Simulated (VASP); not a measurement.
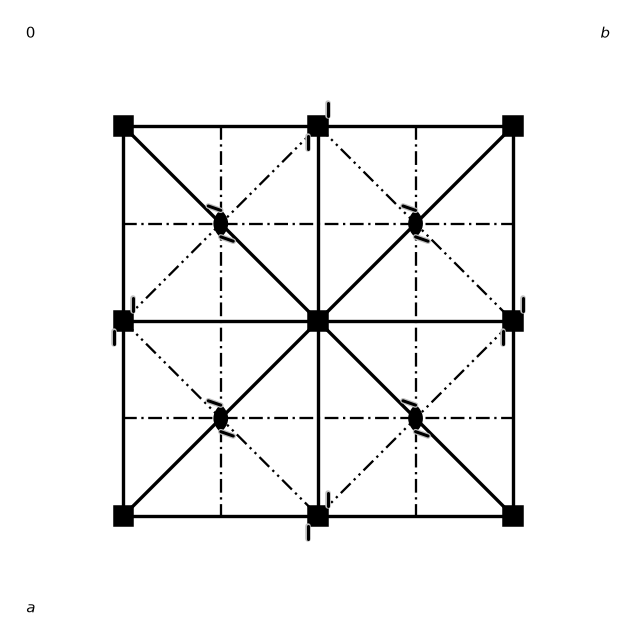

Symmetry elements of a space group, projected down c, computed from the operations of a computed or model structure of composition SrSi3Au.

Graphical symbols as in the International Tables (origin upper left, heights as fractions; handed screw axes are marked by their printed symbols).

Give the Hermann–Mauguin symbol and number.

I4mm, No. 107; body-centred tetragonal, point group 4mm, 16 general positions a cell.

List the elements shown.

4₂ axes along c at (0, 1/2), (1/2, 0); 4 axes along c at (0, 0), (1/2, 1/2); 2₁ axes along c at (1/4, 1/4), (1/4, 3/4), (3/4, 1/4), (3/4, 3/4); mirror planes holding c and [1 1 0] or [−1 1 0]; e glide planes holding c and [1 1 0] or [−1 1 0]; mirror planes normal to a, at x = 0, 1/2; n glide planes normal to a, at x = 1/4, 3/4; mirror planes normal to b, at y = 0, 1/2; n glide planes normal to b, at y = 1/4, 3/4. Heights repeat every half period; positions are (a, b) fractions, modulo 1.

Write the general positions (in any order).

For each centring vector (0, 0, 0), (1/2, 1/2, 1/2):
x, y, z
−y, x, z
−x, −y, z
y, −x, z
−x, y, z
y, x, z
x, −y, z
−y, −x, z

Time and hardware: the PBE cell relaxation behind this (5 atoms in its input) took 13 min of wall time on one MPI rank of Intel Xeon 6975P-C (Granite Rapids). The command was `mpirun -np 1 vasp_std > vasp.out`. The host was shared with other jobs.
